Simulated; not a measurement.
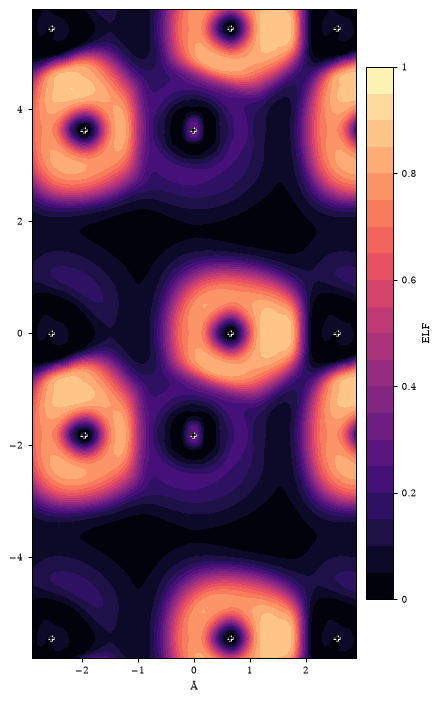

The ELF on a plane through atoms (crosses mark nuclei in the plane).

Computed with DFT PBEsol, scalar-relativistic, plane waves, PAW.

Candidates:
A. AlGaN$_{2}$, a = 3.15 Å, b = 3.15 Å, c = 5.10 Å, α = 90.00°, β = 90.00°, γ = 120.00°. Space group P3m1; a cell that goes back to a database of computed crystals (as listed there, or changed since), not necessarily the ambient phase.
B. Si (slab), a = 3.84 Å, b = 5.43 Å, c = 24.60 Å, α = 90.00°, β = 90.00°, γ = 90.00°. 

Question: Which candidate gave the map?

Answer: Candidate A: AlGaN$_{2}$ on the (110) plane of the conventional cell, which holds Al, Ga and N. Al–N (1.90 Å): the ELF peaks at about 0.90 in the valence shell of N, 0.7 Å from its nucleus, and is about 0.90 at the midpoint. Ga–N (1.93 Å): the ELF peaks at about 0.85 in the valence shell of N, 0.7 Å from its nucleus, and is about 0.50 at the midpoint.

Wall-clock times: PBEsol single point (4 atoms), 11 s; PBEsol relaxation (12 atoms), 3.7 min. They ran on one thread of Intel Xeon Platinum 8259CL (Skylake/Cascade Lake). Each time covers all that its run computed. The hosts were shared, and the program was a development build.
